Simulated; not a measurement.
Consider TiCo3.

Input

```
crystal:
  lattice:
    - [3.5311477305, 0.0, 0.0]
    - [0.0, 3.5311477305, 0.0]
    - [0.0, 0.0, 3.5311477305]
  atoms:
    - { symbol: Ti, position: [0.0, 0.0, 0.0], spin: -0.43 }
    - { symbol: Co, position: [0.0, 0.5, 0.5], spin: 1.22 }
    - { symbol: Co, position: [0.5, 0.0, 0.5], spin: 1.22 }
    - { symbol: Co, position: [0.5, 0.5, 0.0], spin: 1.22 }
basis:
  ecutwfc: 420
kpoints:
  mp_grid: { grid: [12, 12, 12] }
hamiltonian:
  xc: pbe
scf:
  occupations: { method: gaussian, width: 0.1 }
output:
  forces: true
  stress: true
  eigenvalues: true
  populations: true
  write_density: true
  write_potential: true
  elf: true
  volumetric_format: npy
magnetization:
  spin_polarized: true
```

Run with:

```sh
dft run input.yaml --threads 1 --pin off --max-ram 2560MiB --backend cpu --events-out ev --progress --plain --runs-dir out
```

Below, planes, directions and counts refer to the conventional cell (a = 3.53 Å, b = 3.53 Å, c = 3.53 Å, α = 90.00°, β = 90.00°, γ = 90.00°).

Space group Pm-3m; changed on purpose from its base cell (volume × 0.94); computed pressure about 9 GPa in this cell; spin-polarised.

All numbers below come from DFT PBE, scalar-relativistic, plane waves, PAW.

Q: Predict the valence pseudo-density and electron localisation function between the atoms.

A: Ti–Co (2.50 Å): ρ is about 0.33 e/Å³ halfway; the ELF is about 0.20 at the midpoint: no shared electron pair shows on this line.

Q: Metal or insulator at this level of theory?

A: It has no gap at the Fermi level in this calculation.

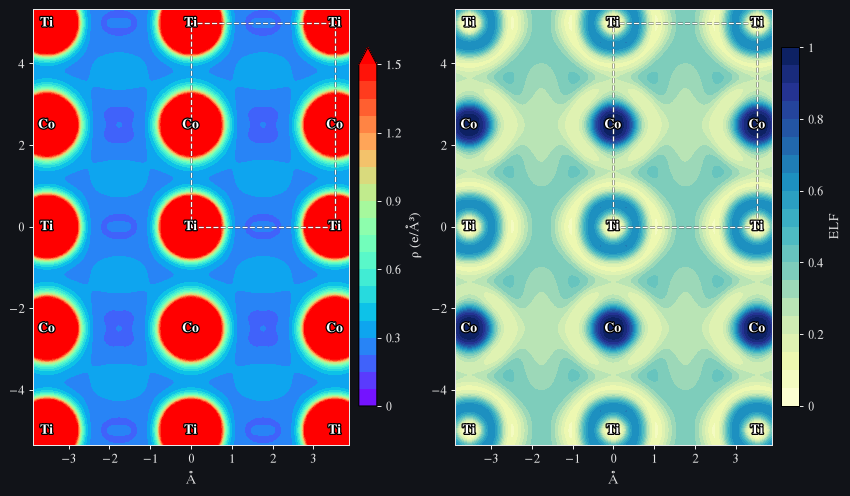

Computed valence pseudo-density and electron localisation function on the (101) plane of the conventional cell, in this order. 

Time and hardware: the PBE single point behind this (4 atoms in its input) needed 2.7 min (wall time) on one thread of AMD EPYC (Zen 3), with a peak memory of 1.2 GiB. The host was shared, and the program was a development build.
